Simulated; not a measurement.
Start from this file.

```xyz
6
Lattice="2.8709 0.0000 0.0000 -1.4354 2.4862 0.0000 0.0000 0.0000 14.0643" Properties=species:S:1:pos:R:3 pbc="T T T"
Ti    1.4354    0.8287    8.1442
Ti    0.0000    1.6575    5.9201
Ti    0.0000    1.6575   12.8322
Ti    0.0000    0.0000   10.6082
Ti    0.0000    0.0000    3.4561
Ti    1.4354    0.8287    1.2320
```

What crystal do these data define?

The element is titanium. The symmetry is that of R-3m (No. 166), on a rhombohedral (trigonal R) lattice. The cell holds six atoms. Ti is linked to twelve Ti in a distorted cuboctahedral arrangement at 2.77 to 2.97 Å. The bonds build a three-dimensional framework.

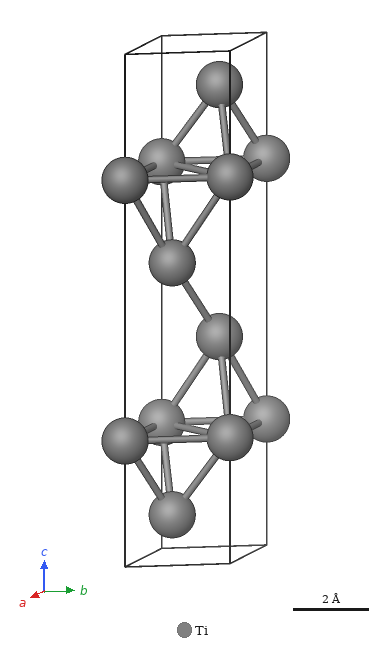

Drawn in the ball-and-stick manner and seen slightly off an axis. The edges of the conventional unit cell are marked. Colours: titanium grey.

The cell started as a structure as deposited in the Crystallography Open Database. The cell was then strained or its atoms displaced on purpose. A calculation with the program used it as input.

The PBEsol single point behind this (2 atoms in its input) took 10 s on 2 threads of AMD EPYC 9R45 (Zen 5), with a peak memory of 1 GiB. The host was shared, so the time is rough. The program was a development build.
